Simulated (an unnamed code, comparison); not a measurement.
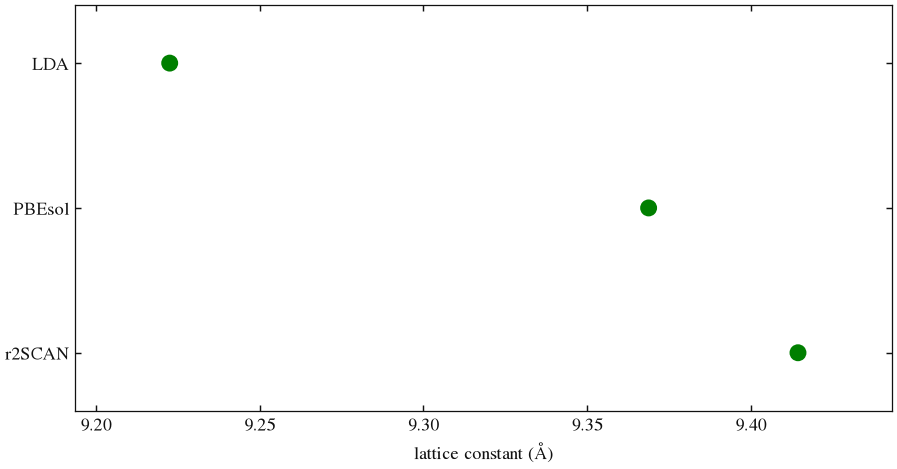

The plot gives the lattice constant c (R-3, standard setting, hexagonal axes) of Li₃AlH₆ (rhombohedral), space group R-3 (No. 148) by several levels of theory; the measured value is left out.

Method: density functional and related methods for the ideal system with static nuclei, beside a published experiment (unnamed code).

The measurement: quoted experimental data.

Settings: LDA: 420 eV, k mesh 6×6×6, own relaxed cell; PBEsol: 420 eV, k mesh 6×6×6, own relaxed cell; r2SCAN: 500 eV, k mesh 6×6×6, own relaxed cell.

Q: What does the experiment give, and which level comes nearest?

A: The measured value is 9.5130 ± 0.0002 Å. Nearest: r2SCAN. From nearest to farthest: r2SCAN 9.414 (−1.0 %); PBEsol 9.369 (−1.5 %); LDA 9.223 (−3.1 %) (values in Å). All levels lie below the measurement.

Caveats: measured value quoted from an earlier experiment; about the measurement: literature value quoted in a summary table; original sample possibly the deuteride; about the measurement and the calculation: same hexagonal-axis constant of the R-3 phase; computed for static nuclei, measured sample possibly the deuteride.

Notes kept with the whole set of runs made for this paper; some concern runs or levels that aren't shown here:
- Plain PBE (with or without D3, U or spin-orbit coupling) is not among the levels shown.

Time and hardware: 7 of the runs behind this (unnamed code; inputs of 20 atoms) needed 0.64 to 21 s of wall time each (median 4.8 s), on 8 threads of Arm Neoverse V2 or Intel Xeon Platinum 8259CL (Skylake/Cascade Lake). For example: PBEsol single point, 0.64 s; r2SCAN single point, 1.2 s; LDA cell relaxation (2 runs), 4.8 to 17 s each; r2SCAN cell relaxation, 21 s. This isn't a like-for-like benchmark. The hosts were shared, and the unnamed code was a development build.
